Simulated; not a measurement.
```yaml
crystal:
  lattice:
    - [2.50430, 0.00000, 0.00000]
    - [-1.25215, 2.16879, 0.00000]
    - [0.00000, 0.00000, 10.47123]
  atoms:
    - { symbol: B, position: [0.66667, 0.33333, 0.33295] }
    - { symbol: B, position: [0.33333, 0.66667, 0.66629] }
    - { symbol: B, position: [0.00000, 0.00000, 0.99962] }
    - { symbol: N, position: [0.00000, 0.00000, 0.33281] }
    - { symbol: N, position: [0.66667, 0.33333, 0.66615] }
    - { symbol: N, position: [0.33333, 0.66667, 0.99948] }
```

Space group R3m; a structure from a database of computed crystals, not necessarily the ambient phase.

Level of theory: DFT PBEsol, scalar-relativistic, plane waves, PAW.

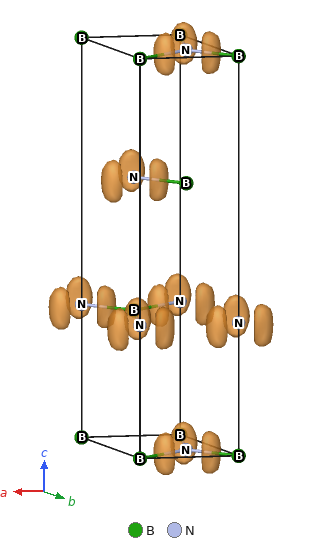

BN. Isosurface of the electron localisation function at 0.85 (orange), seen at an oblique angle. Core shells and regions of very low density are left out. Sticks mark near contacts.

### Where are the electrons localised?

The surface consists of nine regions between bonded B–N atoms (shared pairs), counted in one cell of 6 atoms. Regions shared between cells count once. Profiles from the grid: B–N (1.45 Å): the ELF peaks at about 0.95 between the atoms, as expected for a polar covalent bond.

### Does the calculation give a band gap?

It is gapped, with a Kohn–Sham gap of 4.2 eV on the k-point mesh (the band edges may lie off the mesh, which would make the gap smaller).

The PBEsol cell relaxation behind this (2 atoms in its input) took 15 s of wall time on one thread of Intel Xeon 6975P-C (Granite Rapids), with a peak memory of 0.41 GiB. The command was `dft run input.yaml --threads 1 --pin off --max-ram 2048MiB --backend cpu --events-out ev --progress --plain --runs-dir out`. The host was shared, so the time is rough. The program was a development build.
